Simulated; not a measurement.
**VO2: further runs on the relaxed cell**

Aim: for VO2, compare with the cell as listed.

Computed with an electronic-structure code (DFT PBE, scalar-relativistic, plane waves, PAW, unless a step's input says otherwise).

## 1. The starting structure

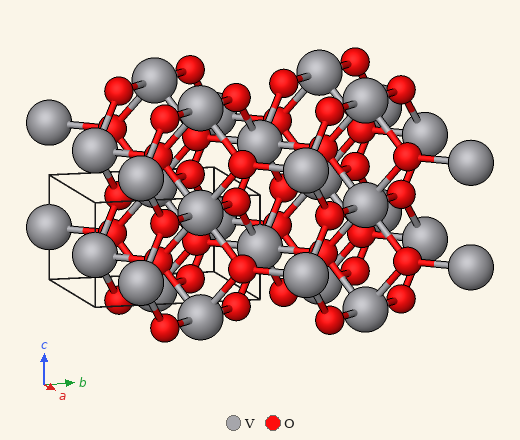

Start, viewed slightly off an axis; vanadium grey, oxygen red. 2×2×2 cells are drawn. Atoms on the faces are drawn again on the opposite ones.

Coordinates:

```
CELL_PARAMETERS angstrom
4.58379 0.00000 0.00000
0.00000 4.58324 0.00000
0.00000 0.00000 2.83837
ATOMIC_POSITIONS crystal
V 0.00000 0.00000 0.50000
V 0.50000 0.50000 0.00000
O 0.30004 0.29994 0.50000
O 0.69996 0.70006 0.50000
O 0.19996 0.79994 0.00000
O 0.80004 0.20006 0.00000
```

It goes back to a database entry, which need not be the stable form.

It is the result of an earlier relaxation at this level (volume 9.94 Å³/atom; gap on the mesh: none (metal), site moments up to 0.8 μB).

## 2. Back to the database's cell

Input file input.yaml:

```yaml
crystal:
  lattice:
    - [4.478754, 0.0, 0.0]
    - [0.0, 4.529512, 0.0]
    - [0.0, 0.0, 3.03751]
  atoms:
    - { symbol: V, position: [0.0, 0.0, 0.5], spin: 0.92 }
    - { symbol: V, position: [0.5, 0.5, 0.0], spin: 0.92 }
    - { symbol: O, position: [0.290267, 0.308326, 0.5] }
    - { symbol: O, position: [0.709733, 0.691674, 0.5] }
    - { symbol: O, position: [0.209733, 0.808326, 0.0] }
    - { symbol: O, position: [0.790267, 0.191674, 0.0] }
basis:
  ecutwfc: 420
kpoints:
  mp_grid: { grid: [8, 8, 12] }
hamiltonian:
  xc: pbe
scf:
  occupations: { method: gaussian, width: 0.1 }
output:
  forces: true
  stress: true
  eigenvalues: true
  populations: true
  write_density: true
  write_potential: true
  elf: true
  volumetric_format: npy
magnetization:
  spin_polarized: true
```

Command:

```
$ dft run input.yaml --threads 1 --pin off --max-ram 2560MiB --backend cpu --events-out ev --progress --plain --runs-dir out
```

The log of the run (excerpt; [...] marks lines left out):

```text
[...]
SCF converged after 10 iterations
Magnetization: 2.0000 μB (26.0000 up, 24.0000 down)
Absolute magnetization: 2.5641 μB (∫|ρ↑−ρ↓|, with the PAW one-centre terms)
Spin contamination: 0.0485 ħ² per cell (⟨S²⟩ above its minimum at these occupations)
Per-site moments (μB) at R_I (Å): [(0.8564676439215426, 0.7870525019932968), (0.8564676439215426, 0.7870525019932968), (-0.063576052073208, 0.7870525019932968), (-0.06357605207320799, 0.7870525019932969), (-0.06357605207320795, 0.7870525019932968), (-0.06357605207320785, 0.7870525019932969)]
Free energy (F): -8098.464627 eV
[...]
E sigma→0 (E₀):  -8098.451304 eV
Entropy (-TS):   -0.026646 eV (-4.441 meV/atom)
Fermi energy:    10.201683 eV
[...]
--- Forces (eV/Å), atoms counted from 1 ---
  atom   1  V      0.00000000     0.00000000     0.00000000
  atom   2  V      0.00000000    -0.00000000    -0.00000000
  atom   3  O      0.23324680     0.11290883    -0.00000000
  atom   4  O     -0.23324680    -0.11290883     0.00000000
  atom   5  O     -0.23324680     0.11290883     0.00000000
  atom   6  O      0.23324680    -0.11290883    -0.00000000
[...]
--- Stress (GPa, compression-positive) ---
       -2.714025      -0.000000       0.000000
       -0.000000      -2.058540       0.000000
        0.000000       0.000000     -20.512196
  P = ⅓ Tr σ = -8.4283 GPa (-84.283 kbar)
--- Band table (eV; the first three rows and the last of 350) ---
[...]
--- Löwdin populations: 6 sites ---
  site symbol       q [e]    m [muB]
     0      V     11.6108     1.1515
     1      V     11.6108     1.1515
     2      O      6.6539    -0.0799
     3      O      6.6539    -0.0799
     4      O      6.6539    -0.0799
     5      O      6.6539    -0.0799
  spilling = 0.003258 (of n_electrons = 50.000000)
```

Run time: 66 s. Hardware: 1 thread of Arm Neoverse V1, shared host; peak memory 0.72 GiB.

Site by site:

| atom | moment in the atom's sphere (μB) | Löwdin electrons |
| --- | --- | --- |
| V1 | 0.86 | 11.61 |
| V2 | 0.86 | 11.61 |
| O3 | -0.06 | 6.65 |
| O4 | -0.06 | 6.65 |
| O5 | -0.06 | 6.65 |
| O6 | -0.06 | 6.65 |

The Löwdin counts miss 0.16 of the 50 electrons, which the atomic orbitals do not span, so they are no charges.

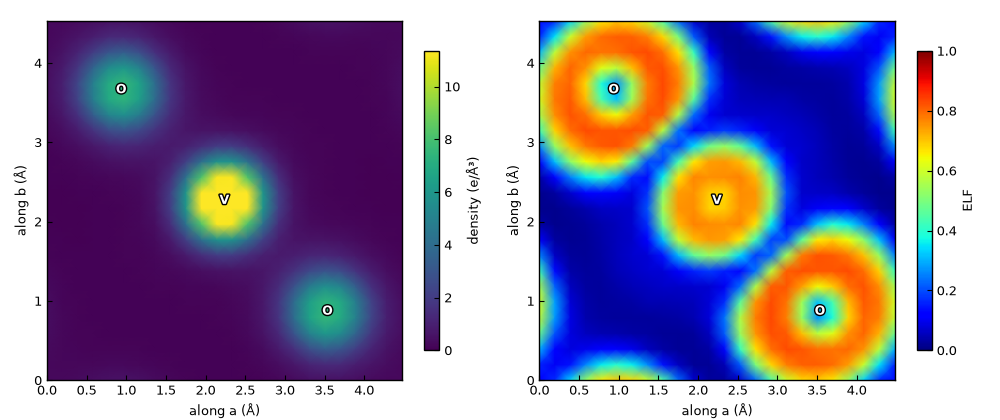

Density (left) and ELF (right) in the ab plane at z = 0.000 (fractional), which holds V and O. Only atoms in the plane are labelled; the density scale stops at 11.35 e/Å³. Both are smooth PAW fields of the valence electrons: close to the nuclei they are not physical.

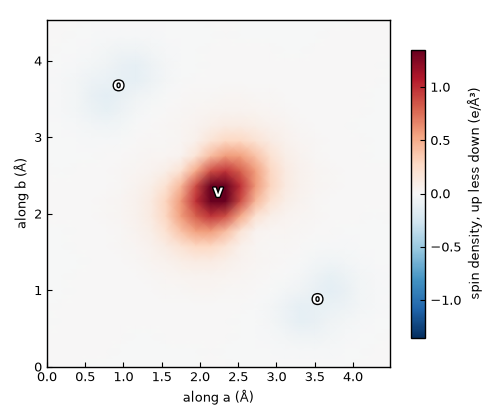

Spin density in the ab plane at z = 0.000 (fractional), which holds V and O.

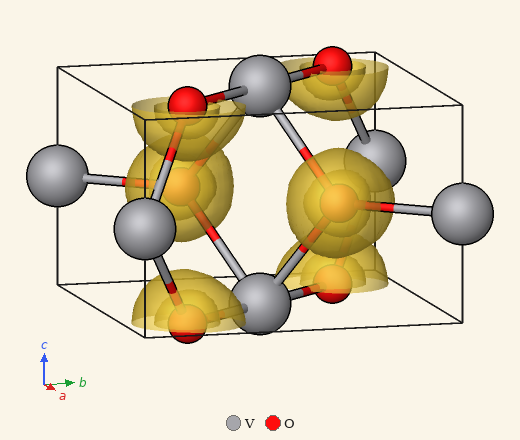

Surface of ELF = 0.78, a little under the main maxima, drawn in one cell.

Outside the cores ELF peaks at 0.84 in the shell around O, 0.6 Å from O.

## 3. Atoms relaxed in the listed cell

input.yaml: that of step 2 with these lines changed.

```diff
@@ -25,7 +25,7 @@
   populations: true
-  write_density: true
-  write_potential: true
-  elf: true
-  volumetric_format: npy
 magnetization:
   spin_polarized: true
+relax:
+  adjacent_minimum: "off"
+  f_tol: 0.01
+  max_steps: 40
```

Command:

```
$ dft run input.yaml --threads 1 --pin off --max-ram 2560MiB --backend cpu --events-out ev --progress --plain --runs-dir out
```

The log of the run (excerpt; [...] marks lines left out):

```text
Warning: output.stress: scf.convergence.dr2_threshold = 1e-7 eV (the SCF's general default) is looser than the 6e-10 eV advised for a printed stress (1e-10 eV for each atom of the cell: 6). What an SCF threshold leaves in a stress goes as its square root, and in the free energy as the [...]
Warning: RAYON_NUM_THREADS=1 ignored (pool sized by the plan → 1); use --threads N
[...]
Pseudopotentials: kind: paw
Pseudopotential: V, paw, valence charge 13, recommended cutoff 420 eV (normal), V.paw
Pseudopotential: O, paw, valence charge 6, recommended cutoff 420 eV (normal), O.paw
Functional definition: PBE
[...]
Crystal: 6 atoms, lattice volume = 61.621 Å³
Basis set: ecut = 420 eV, 1203 PW (Γ), exchange–correlation on 60×64×48 points (8 copies of the dense FFT grid, shifted against one another)
Bands: 32, of which v1, the nominal top of the filled ones, is band 25 counted from 1 (24 counted from 0)
Symmetry: 8 space group operations
Space group: Pnnm (ITA 58), of the structure as read, at distance tolerance 3.9e-5 Å
[...]
       -1.649753      -0.000000       0.000000
       -0.000000      -2.763275       0.000000
        0.000000       0.000000     -19.545077
  P = ⅓ Tr σ = -7.9860 GPa (-79.860 kbar)
--- Band table (eV; the first three rows and the last of 350) ---
[...]
--- Relaxed structure (4 steps of the walk, 4 accepted, 0 SCFs on fresh bases) ---
  F+E_penalty+E_count = -8098.48266280 eV   max|allowed force component| = 6.470e-3 eV/Å
  atoms:
    - { symbol: V, position: [2.3650807108695397e-34, 1.2766080731410708e-19, 0.5] }
    - { symbol: V, position: [0.49999999999999994, 0.5, 0.0] }
    - { symbol: O, position: [0.3007878117712354, 0.30421920709173483, 0.5] }
    - { symbol: O, position: [0.6992121882287645, 0.6957807929082652, 0.5] }
    - { symbol: O, position: [0.1992121882287645, 0.8042192070917349, 8.611305116841118e-19] }
    - { symbol: O, position: [0.8007878117712354, 0.19578079290826522, -8.611305116841118e-19] }
--- Löwdin populations: 6 sites ---
  site symbol       q [e]    m [muB]
     0      V     11.6093     1.1563
     1      V     11.6093     1.1563
     2      O      6.6547    -0.0823
     3      O      6.6547    -0.0823
     4      O      6.6547    -0.0823
     5      O      6.6547    -0.0823
  spilling = 0.003254 (of n_electrons = 50.000000)
```

It took 2.5 min on 1 thread of Arm Neoverse V1, shared host; peak memory 0.73 GiB.

Step by step:

| step | E - E(step 1) (eV/cell) | largest force component (eV/Å) |
| --- | --- | --- |
| 1 | 0.0000 | 0.2332 |
| 2 | -0.0091 | 0.1687 |
| 3 | -0.0180 | 0.0065 |
| 4 | -0.0180 | 0.0065 |

Step 1 is the start.

Site by site:

| atom | moment in the atom's sphere (μB) | Löwdin electrons |
| --- | --- | --- |
| V1 | 0.87 | 11.61 |
| V2 | 0.87 | 11.61 |
| O3 | -0.07 | 6.65 |
| O4 | -0.07 | 6.65 |
| O5 | -0.07 | 6.65 |
| O6 | -0.07 | 6.65 |

The Löwdin counts miss 0.16 of the 50 electrons, which the atomic orbitals do not span, so they are no charges.

## 4. Again, with ecutwfc 29.4 Ry, basis.precision f64, eigensolver.kind davidson

Input file input.yaml:

```yaml
crystal:
  lattice:
    - [4.478754, 0.0, 0.0]
    - [0.0, 4.529512, 0.0]
    - [0.0, 0.0, 3.03751]
  atoms:
    - { symbol: V, position: [0.0, 0.0, 0.5], spin: 0.92 }
    - { symbol: V, position: [0.5, 0.5, 0.0], spin: 0.92 }
    - { symbol: O, position: [0.3007878118, 0.3042192071, 0.5] }
    - { symbol: O, position: [0.6992121882, 0.6957807929, 0.5] }
    - { symbol: O, position: [0.1992121882, 0.8042192071, 0.0] }
    - { symbol: O, position: [0.8007878118, 0.1957807929, 0.0] }
basis:
  ecutwfc: "29.4 Ry"
  precision: f64
kpoints:
  mp_grid: { grid: [8, 8, 12] }
hamiltonian:
  xc: pbe
scf:
  occupations: { method: gaussian, width: 0.1 }
  eigensolver: { kind: davidson }
output:
  forces: true
  eigenvalues: true
  stress: true
magnetization:
  spin_polarized: true
```

Command:

```
$ dft run input.yaml --threads 1 --pin off --max-ram 2560MiB --backend cpu --events-out ev --progress --plain --runs-dir out
```

The log of the run:

```text
Warning: basis.ecutwfc = 400.00737781602356 eV is below the records' recommended 420 eV, and the density's cutoff is lower with it unless basis.ecutrho_ratio is high enough to keep the records' density cutoff: compare with a run at a higher cutoff
Warning: RAYON_NUM_THREADS=1 ignored (pool sized by the plan → 1); use --threads N
Engine: dft, aarch64-unknown-linux-gnu
[... 4 set-up lines as earlier in the session ...]
  parameter kappa = 0.804
  parameter beta = 0.06672455060314922
  exchange = pbe_x(kappa = kappa, mu = beta*pi^2/3)
  correlation = pbe_c(beta = beta)
Crystal: 6 atoms, lattice volume = 61.621 Å³
Basis set: ecut = 400.00737781602356 eV, 1113 PW (Γ), exchange–correlation on 60×60×40 points (8 copies of the dense FFT grid, shifted against one another)
Bands: 32, of which v1, the nominal top of the filled ones, is band 25 counted from 1 (24 counted from 0)
[... 2 set-up lines as earlier in the session ...]
Magnetic group: BNS 58.393 (UNI 491), of the structure as read, at distance tolerance 3.9e-5 Å
k-points: 175 of 768
Non-local potential: V, projectors of the file, l = 0: 3, l = 1: 2, l = 2: 3, l = 3: 1
Non-local potential: O, projectors of the file, l = 0: 2, l = 1: 2, l = 2: 1
PAW form: soft (Blöchl's): semilocal exchange-correlation on the pseudo side does not see the compensation charge
PAW one-centre angular grid: V, 590 points (default); XC on 64 Gauss nodes
PAW one-centre angular grid: O, 110 points (default); XC on 64 Gauss nodes
Initial density: superposition of atomic densities (chi_scale 0.1, normalization cell, long waves kept (reshape's long-wave potential 0.00 eV rms))
Starting moments: Σ|m| = 1.84 μB on 2 of 6 sites
Initial wavefunctions: pseudopotential atomic-orbital guess
Functional: x = pbe(κ = 0.804, μ = 0.2195149727645171), c = pbe(β = 0.06672455060314922)
iter 1 solved again at ethr=2.51e-3 eV; its pass at ethr=1.00e-1 eV (dr2=1.25e0 eV) is discarded
SCF iter   1: F=—  HF=-8098.933578 eV  |F-HF|=—  |Δ(HF+E_count)|=         —  Δρ=3.09e-2 (↑2.90e-2 ↓3.09e-2)  dr2=1.24e0  dr2_m=1.86e-1  M=2.000 μB ∫|m|=2.330 μB  β_m=0.30  ethr=2.51e-3  ⟨swp⟩=3.0  Hψ=54689  notcnv=0
Mixer restart at iter 1: flushing history
preconditioner: auto → Kerker (q_TF=auto, 2.635 Å⁻¹)  [metal: Δε(μ)=0.000 eV  Ē_g=9.281 eV  σ=0.100 eV  W_gap=0.00  n_scr=18 (ndim 8)  ℏωp=27.6 eV  f_vac=0.000  D(μ)=6.37/eV (n_scr^D=72)]
spin=Collinear: Kerker preconditioning applied to the charge; magnetization (m = ρ↑ − ρ↓) channel mixes plain (no charge-response kernel on spin).
SCF iter   2: F=—  HF=-8098.502362 eV  |F-HF|=—  |Δ(HF+E_count)|=   4.31e-1  Δρ=2.45e-2 (↑2.45e-2 ↓2.14e-2)  dr2=7.28e-1  dr2_m=1.10e-1  M=2.000 μB ∫|m|=2.396 μB  β_m=0.64  ethr=2.48e-3  ⟨swp⟩=2.0  Hψ=22400  notcnv=0
SCF iter   3: F=—  HF=-8098.460007 eV  |F-HF|=—  |Δ(HF+E_count)|=   4.24e-2  Δρ=7.46e-3 (↑6.47e-3 ↓7.46e-3)  dr2=1.31e-1  dr2_m=3.51e-3  M=2.000 μB ∫|m|=2.528 μB  β_m=0.68  ethr=1.46e-3  ⟨swp⟩=3.2  Hψ=26454  notcnv=0
SCF iter   4: F=—  HF=-8098.431023 eV  |F-HF|=—  |Δ(HF+E_count)|=   2.90e-2  Δρ=2.99e-3 (↑2.99e-3 ↓2.93e-3)  dr2=2.51e-2  dr2_m=3.21e-4  M=2.000 μB ∫|m|=2.589 μB  β_m=0.84  ethr=2.62e-4  ⟨swp⟩=3.4  Hψ=24221  notcnv=0  defer=37
SCF iter   5: F=—  HF=-8098.445491 eV  |F-HF|=—  |Δ(HF+E_count)|=   1.45e-2  Δρ=2.53e-3 (↑2.53e-3 ↓1.10e-3)  dr2=6.45e-3  dr2_m=4.17e-4  M=2.000 μB ∫|m|=2.584 μB  β_m=0.92  ethr=5.01e-5  ⟨swp⟩=3.1  Hψ=26431  notcnv=0  defer=1
SCF iter   6: F=—  HF=-8098.447212 eV  |F-HF|=—  |Δ(HF+E_count)|=   1.72e-3  Δρ=6.15e-4 (↑6.15e-4 ↓5.09e-4)  dr2=6.83e-4  dr2_m=1.20e-5  M=2.000 μB ∫|m|=2.581 μB  β_m=0.96  ethr=1.29e-5  ⟨swp⟩=4.0  Hψ=28648  notcnv=0  defer=2
SCF iter   7: F=—  HF=-8098.447756 eV  |F-HF|=—  |Δ(HF+E_count)|=   5.44e-4  Δρ=3.89e-4 (↑3.89e-4 ↓2.97e-4)  dr2=3.07e-4  dr2_m=2.27e-6  M=2.000 μB ∫|m|=2.579 μB  β_m=0.98  ethr=1.37e-6  ⟨swp⟩=3.1  Hψ=21701  notcnv=0
iter 8 solved again at ethr=1.27e-8 eV; its pass at ethr=6.14e-7 eV (dr2=6.33e-6 eV) is discarded
SCF iter   8: F=—  HF=-8098.447775 eV  |F-HF|=—  |Δ(HF+E_count)|=   1.93e-5  Δρ=6.75e-5 (↑6.75e-5 ↓4.61e-5)  dr2=6.49e-6  dr2_m=3.12e-7  M=2.000 μB ∫|m|=2.577 μB  β_m=0.99  ethr=1.27e-8  ⟨swp⟩=3.1  Hψ=46260  notcnv=0
SCF iter   9: F=—  HF=-8098.447970 eV  |F-HF|=—  |Δ(HF+E_count)|=   1.95e-4  Δρ=1.62e-5 (↑1.62e-5 ↓1.59e-5)  dr2=6.13e-7  dr2_m=8.89e-10  M=2.000 μB ∫|m|=2.577 μB  β_m=1.00  ethr=1.27e-8  ⟨swp⟩=3.1  Hψ=22852  notcnv=0
SCF iter  10: F=—  HF=-8098.447971 eV  |F-HF|=—  |Δ(HF+E_count)|=   2.04e-7  Δρ=6.28e-6 (↑6.28e-6 ↓4.24e-6)  dr2=5.81e-8  dr2_m=9.17e-10  M=2.000 μB ∫|m|=2.577 μB  β_m=1.00  ethr=1.23e-9  ⟨swp⟩=4.0  Hψ=26015  notcnv=0  defer=3
SCF iter  11: F=-8098.447971 eV  HF=-8098.447971 eV  |F-HF|=7.80e-10  |Δ(HF+E_count)|=   1.27e-8  Δρ=1.49e-6 (↑1.49e-6 ↓1.42e-6)  dr2=3.88e-9  dr2_m=1.64e-10  M=2.000 μB ∫|m|=2.577 μB  ethr=1.16e-10  ⟨swp⟩=3.8  Hψ=24969  notcnv=0
SCF 1 converged in 11 iterations: F = -8098.447971 eV  dr2 = 3.88e-9
  Residual-converged pass: ⟨swp⟩=2.1  Hψ=20020  notcnv=0  max |occ|·‖R‖ = 6.7e-6 eV (tolerance 6.7e-6 eV)  dr2=4.29e-9  dr2_m=1.56e-10  dr2_onsite=5.85e-10  max |Δocc| = 6.8e-9
SCF converged after 11 iterations
Magnetization: 2.0000 μB (26.0000 up, 24.0000 down)
Absolute magnetization: 2.5771 μB (∫|ρ↑−ρ↓|, with the PAW one-centre terms)
Spin contamination: 0.0493 ħ² per cell (⟨S²⟩ above its minimum at these occupations)
Per-site moments (μB) at R_I (Å): [(0.8679720143223014, 0.7949177739924256), (0.8679720143223023, 0.7949177739924256), (-0.06546557554196987, 0.7949177739924256), (-0.0654655755419699, 0.7949177739924257), (-0.06546557554196994, 0.7949177739924257), (-0.06546557554196984, 0.7949177739924256)]
Free energy (F): -8098.447971 eV
Harris-Foulkes:  -8098.447971 eV  (|F-HF|=7.80e-10)
Internal energy: -8098.416555 eV  (E = F + TS)
E sigma→0 (E₀):  -8098.432263 eV
Entropy (-TS):   -0.031416 eV (-5.236 meV/atom)
Fermi energy:    10.222898 eV
--- Per-component energies (eV) ---
  E_band       = -470.774084
  E_kinetic    = 1364.230063
  E_local      = -3594.735989  (includes V_loc(G=0)·N_el)
  E_nonlocal   = 91.292761
  E_hartree    = 1449.468283
  E_xc         = -553.880621
  E_vxc        = -704.429663  (∫ρ·V_xc dr)
  E_paw        = -2850.372139  (= ΣΔE_a)
  E_vpaw       = -526.079758  (= ΣTr[D̂ρ^β])
  E_aug_tail   = 0.010525  (compensation charges beyond the density's cutoff)
  E_ewald      = -4004.429439
  E_smearing   = -0.031416  (= −TS)
  E_closure    = -0.000000  (closes the sum)
  Σ components = -8098.447971   (vs F -8098.447971, Δ=0.00e0)
--- Forces (eV/Å), atoms counted from 1 ---
  atom   1  V      0.00000000    -0.00000000     0.00000000
  atom   2  V      0.00000000     0.00000000     0.00000000
  atom   3  O      0.00684199     0.00550091    -0.00000000
  atom   4  O     -0.00684199    -0.00550091     0.00000000
  atom   5  O     -0.00684199     0.00550091    -0.00000000
  atom   6  O      0.00684199    -0.00550091     0.00000000
  max |Σ_I F_I| component: 3.16e-30 eV/Å
--- Stress (GPa, compression-positive) ---
       -1.638119      -0.000000       0.000000
       -0.000000      -2.755316       0.000000
        0.000000       0.000000     -19.538425
  P = ⅓ Tr σ = -7.9773 GPa (-79.773 kbar)
--- Band table (eV; the first three rows and the last of 350) ---
  k-point 0 ↑: bands = ["-55.7698", "-55.7613", "-29.5865", "-29.5841", "-29.5351", "-29.5136", "-29.5091", "-29.5086", "-9.3950", "-8.0012", "-7.4912", "-7.4580", "2.8931", "3.4567", "3.9802", "4.9427", "4.9780", "6.3835", "6.3994", "6.5534", "8.1914", "8.6249", "8.6712", "9.1145", "9.4643", "9.8061", "9.8641", "9.8756", "9.8802", "12.0377", "12.0839", "14.1591"]
  k-point 1 ↑: bands = ["-55.7687", "-55.7605", "-29.5837", "-29.5813", "-29.5474", "-29.5267", "-29.5085", "-29.5081", "-9.3360", "-7.9802", "-7.5097", "-7.4778", "2.9788", "3.5147", "4.0543", "4.8876", "4.9147", "6.3521", "6.5121", "6.5201", "7.8428", "8.3901", "8.4307", "9.0598", "9.6690", "9.8457", "9.8551", "10.0733", "10.0844", "12.0357", "12.1426", "14.0377"]
  k-point 2 ↑: bands = ["-55.7655", "-55.7582", "-29.5809", "-29.5759", "-29.5737", "-29.5626", "-29.5072", "-29.5067", "-9.1679", "-7.9281", "-7.5602", "-7.5320", "3.2221", "3.6749", "4.2742", "4.7972", "4.8095", "5.8747", "6.7930", "6.7968", "7.1497", "7.9039", "7.9386", "8.8290", "9.8602", "9.9422", "9.9920", "10.4535", "10.4703", "11.9131", "12.3887", "13.7647"]
  k-point 174 ↓: bands = ["-54.5953", "-54.5953", "-28.5881", "-28.5881", "-28.4770", "-28.4770", "-28.3018", "-28.3018", "-8.0176", "-8.0176", "-7.9689", "-7.9689", "4.0435", "4.0435", "4.1229", "4.1229", "5.4099", "5.4099", "6.3115", "6.3115", "7.5996", "7.5996", "8.2956", "8.2956", "11.4147", "11.4147", "11.7245", "11.7245", "11.8732", "11.8732", "13.7437", "13.7437"]
```

It took 62 s on 1 thread of Arm Neoverse V1, shared host; peak memory 0.6 GiB.

| run | ending | energy change | pressure (GPa) | gap (eV) | abs. moment (μB) | force (eV/Å) | cycles | time |
| --- | --- | --- | --- | --- | --- | --- | --- | --- |
| step 3 | converged | 0 | -8.0 | 0.00 | 2.58 | 0.01 | - | 2.5 min (other work) |
| variant | converged | +5.8 meV/atom | -8.0 | 0.00 | 2.58 | 0.01 | 11 | 62 s |

Changing the cutoff, arithmetic precision and solver moves the energy by +5.8 meV/atom. Fewer plane waves, higher energy: the whole shift is basis error. The log warns that the cutoff is under what these potentials recommend, so the shift is basis error. The variant is not converged in its settings.

## 5. Outcome

```
                                                                                         quantity                                                             value
                                                                                      listed cell  50.0 meV/atom above the relaxed cell, -8.4 GPa, gap none (metal)
                                                                       listed cell, atoms relaxed  47.4 meV/atom above the relaxed cell, -8.0 GPa, gap none (metal)
step 4, run with ecutwfc 29.4 Ry, basis.precision f64, eigensolver.kind davidson (against step 3)                                                     +5.8 meV/atom
```

Held at the listed cell, the crystal is under -8.0 GPa and lies 47.4 meV/atom higher.
